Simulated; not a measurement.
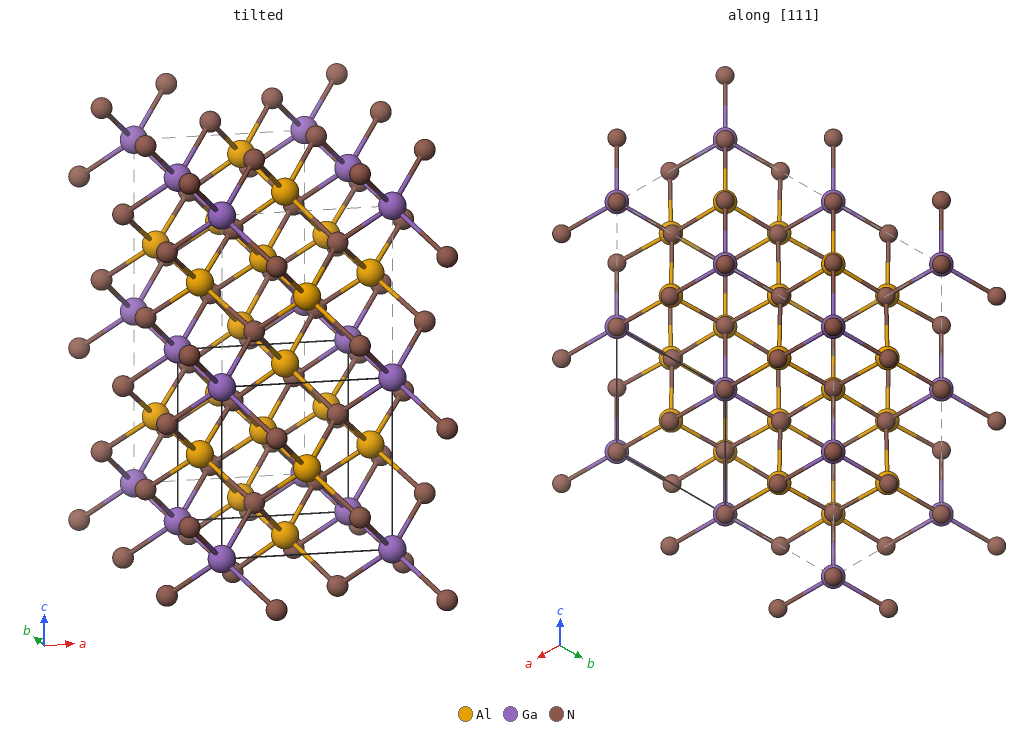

We look at a ball-and-stick model of the crystal slightly off an axis and along [111]. Shown are 1×2×2 repeats of the conventional unit cell, one of them outlined in solid lines. Some atoms of the next cells are drawn as well.

What structure is drawn here?

Formula: Al3GaN4. Space group P-43m (No. 215), lattice primitive cubic. Atoms per cell: 8 (3 Al, 1 Ga, 4 N). About every Al there are four N in a tetrahedral arrangement. About every Ga there are four N in a tetrahedral arrangement. The coordination shell of N holds three Al and one Ga in a tetrahedral arrangement. The bonds build a three-dimensional framework.

The structure was taken from a structure listed in the Materials Project. Earlier steps of the study, as a rule a relaxation of our own, may have changed the cell and positions, so they can lie some per cent off the listed ones. An electronic-structure calculation with the program was run on it.

The run behind this (8 atoms in its input, 2 SCF iterations) needed 26 s (wall time) on 2 threads of Arm Neoverse V1, with a peak memory of 0.51 GiB. The host was shared with other jobs. The program was a development build.
